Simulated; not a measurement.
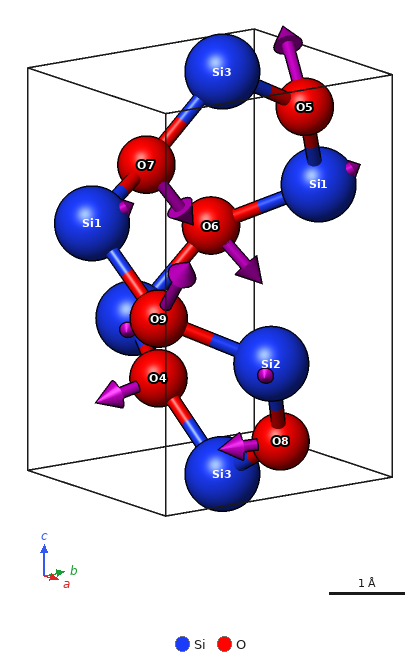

The lowest optical mode of solid SiO₂, space group P3₂21 (No. 154), at the zone centre. The purple arrows give the relative displacements of the atoms. A ball-and-stick model of the cell of the calculation, seen slightly off an axis.

These are results of an electronic-structure code, DFT PBE+D3(BJ), scalar-relativistic, plane waves, PAW, not measurements.

The input:
```yaml
crystal:
  lattice:
    - [4.9152816797, 0.0, 0.0]
    - [-2.4576408399, 4.2567588014, 0.0]
    - [0.0, 0.0, 5.4220874377]
  atoms:
    - { symbol: Si, position: [0.4661190445, 0.0, 0.6666666667] }
    - { symbol: Si, position: [0.0, 0.4661190445, 0.3333333333] }
    - { symbol: Si, position: [0.5338809555, 0.5338809555, 0.0] }
    - { symbol: O, position: [0.2739841229, 0.4101484779, 0.2202283379] }
    - { symbol: O, position: [0.5898515221, 0.863835645, 0.8868950046] }
    - { symbol: O, position: [0.136164355, 0.7260158771, 0.5535616712] }
    - { symbol: O, position: [0.4101484779, 0.2739841229, 0.7797716621] }
    - { symbol: O, position: [0.863835645, 0.5898515221, 0.1131049954] }
    - { symbol: O, position: [0.7260158771, 0.136164355, 0.4464383288] }
basis:
  ecutwfc: 420
kpoints:
  mp_grid: { grid: [6, 6, 4] }
hamiltonian:
  xc: pbe
  dispersion: d3bj
scf:
  occupations: { method: gaussian, width: 0.05 }
output:
  eigenvalues: true
phonons:
  method: fd
  supercell: [1, 1, 1]
  amplitude: 0.02
  eigenvectors: true
  dielectric: false
```

Run as
```bash
dft run input.yaml --threads 2 --pin off --max-ram 5120MiB --backend cpu --events-out ev --progress --plain --runs-dir out
```

Frequencies are those without the non-analytic (LO–TO) term.

**Is the structure stable against all modes at this point?**

Yes: this softest mode has a real frequency, and so have all others here. That speaks for this wave vector alone: the rest of the zone isn't judged here. This is the E mode (doubly degenerate; one member of the set is drawn) at 15.9 meV, the lowest optical level, infrared- and Raman-active by symmetry. Atoms of one kind move against one another, with no net shift of any sublattice; it mainly bends the O–Si bonds; the kinetic energy is shared as O 95 %, Si 5 %.

A run of the PBE+D3(BJ) phonon calculation behind this took 48 s on 2 threads of Intel Xeon 6975P-C (Granite Rapids), with a peak memory of 0.58 GiB. The host was shared with other jobs. The program was a development build.
